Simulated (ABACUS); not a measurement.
## SnTe: 7 runs along one coordinate

System: SnTe (Fm-3m, 2 atoms in the cell).
Method: Kohn-Sham DFT of a periodic cell, PBEsol, PseudoDojo NC SR 0.4.1 PBEsol standard, no spin polarisation (ABACUS 3.10.1).

The 7 runs differ only in the geometry, by an even scaling of the cell at fixed fractional positions. The structure derives from an entry of the Crystallography Open Database.

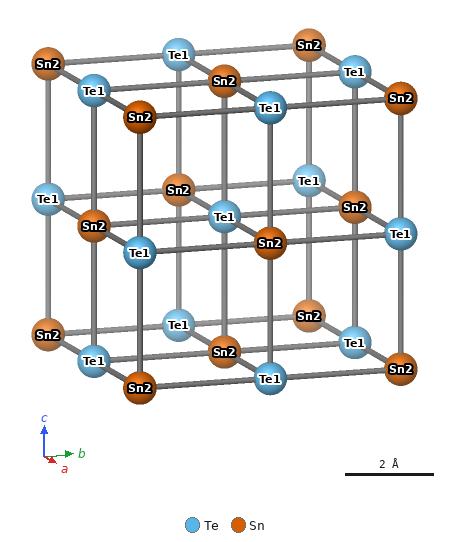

Figure 1. The structure of run 4 (ball-and-stick view of the cell 4 times as large as that of the calculation, set on its symmetry axes, seen slightly off an axis; atoms are numbered from 1 in the order of the input). An atom can appear more than once, as a periodic image.

## Input file of run 4
```
INPUT_PARAMETERS
suffix              SnTe
calculation         scf
basis_type          pw
pseudo_dir          ./
symmetry            1
dft_functional      pbesol
ecutwfc             83
pseudo_rcut         7
nspin               1
nbands              19
ks_solver           dav
smearing_method     fd
smearing_sigma      0.00367493
scf_thr             1e-08
scf_nmax            100
mixing_type         broyden
mixing_beta         0.7
cal_force           1
cal_stress          1
kpar                4
```

## File STRU of run 4
```
ATOMIC_SPECIES
Te 127.6000 Te.upf
Sn 118.7100 Sn.upf

LATTICE_CONSTANT
1.8897261246

LATTICE_VECTORS
0.0000000000 3.1508500000 3.1508500000
3.1508500000 0.0000000000 3.1508500000
3.1508500000 3.1508500000 0.0000000000

ATOMIC_POSITIONS
Direct

Te
0.0
1
0.5000000000 0.5000000000 0.5000000000 1 1 1

Sn
0.0
1
0.0000000000 0.0000000000 0.0000000000 1 1 1
```

## File KPT of run 4
```
K_POINTS
0
Gamma
7 7 7 0 0 0
```

Command:
```bash
OMP_NUM_THREADS=1 mpirun -np 4 abacus > log
```

Lattice vectors (Å) and fractional positions of run 4:
```
   0.000000    3.150850    3.150850
   3.150850    0.000000    3.150850
   3.150850    3.150850    0.000000
Te  0.500000  0.500000  0.500000
Sn  0.000000  0.000000  0.000000
```

Run 3 differs from it as follows:
```diff
-0.0000000000 3.1508500000 3.1508500000
-3.1508500000 0.0000000000 3.1508500000
-3.1508500000 3.1508500000 0.0000000000
+0.0000000000 3.1297027185 3.1297027185
+3.1297027185 0.0000000000 3.1297027185
+3.1297027185 3.1297027185 0.0000000000
```

## Results, with one run withheld

| run | volume per atom (Å³) | free energy per atom, from the lowest run given (meV) | pressure (GPa) | gap on the mesh (eV) |
| --- | --- | --- | --- | --- |
| 1 | 29.404 | 14.39 | 2.92 | 0.63 |
| 2 | 30.030 | 5.29 | 1.71 | 0.67 |
| 3 | 30.656 | ? | ? | ? |
| 4 | 31.281 | 0.00 | −0.33 | 0.67 |
| 5 | 31.907 | 2.91 | −1.19 | 0.66 |
| 6 | 32.532 | 9.00 | −1.97 | 0.66 |
| 7 | 33.158 | 17.96 | −2.66 | 0.66 |

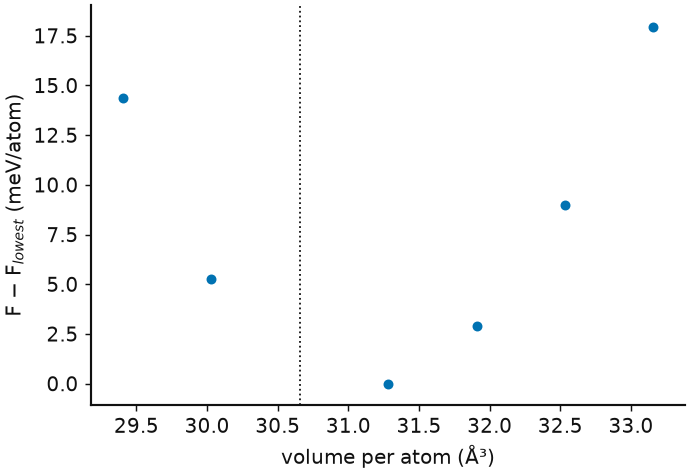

Figure 2. Free energy per atom of the runs given; the dotted line marks run 3.

Estimate the energy of run 3 from the others.

A cubic polynomial in V^(−2/3) (the Birch–Murnaghan form), fitted to the 6 runs given, misses them by under 0.01 meV per atom. With x = V^(−2/3) − 0.10060 Å⁻², it reads F = 0.12771 − 1141.1 x + 9.9691e+05 x² + 2.5873e+06 x³ (meV per atom). At run 3 it gives 0.65 meV per atom, and the run itself gives 0.66. The slope of the fit gives a pressure −dF/dV of 0.66 GPa there, and the run prints 0.63 GPa. The fit has its minimum at 31.075 Å³ per atom, where V d²F/dV² gives 47 GPa: the bulk modulus at this level, since symmetry fixes the shape and the positions. The gap on the mesh lies between 0.63 eV (run 1) and 0.68 eV (run 3); run 3 has 0.68 eV. These are gaps of this functional on this mesh, which can miss the band edges; they aren't the measured gap.

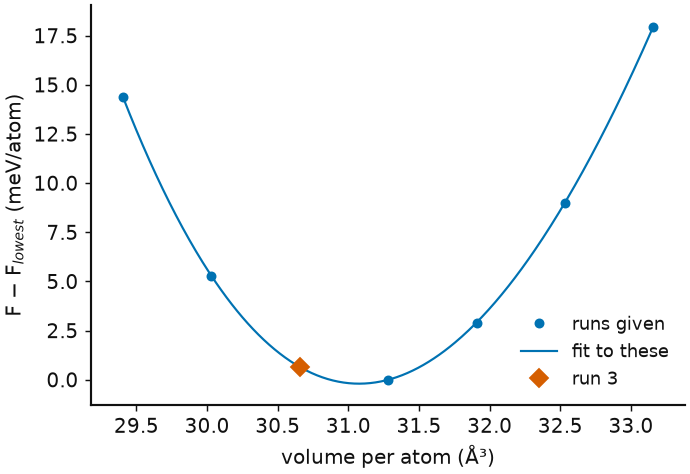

Figure 3. The fit and the withheld run.

## Some lines of the output (run 3)
```
[...]
                          Volume (Bohr^3) = 413.748
                             Volume (A^3) = 61.311
 E_Fermi        0.7491679637         10.1929530659
 E_Fermi        0.7472218962         10.1664754584
 E_Fermi        0.7473327647         10.1679839015
 E_Fermi        0.7474853411         10.1700598109
 E_Fermi        0.7475643111         10.1711342520
 E_Fermi        0.7475977264         10.1715888907
 E_KS(sigma->0) -366.6613016167      -4988.6829380831
 E_Fermi        0.7475923050         10.1715151294
 final etot is -4988.6829745 eV
 EFERMI = 10.171515129 eV
 TOTAL-PRESSURE: 6.326793 KBAR
 !FINAL_ETOT_IS -4988.6829744936921998 eV
```

Run times: 7 timed runs behind this (PBEsol equation of state; inputs of 2 atoms) took 6.6 to 8.4 s of wall time each (median 7.9 s), on 4 MPI ranks of Intel Xeon Platinum 8488C (Sapphire Rapids). The hosts were shared with other jobs.
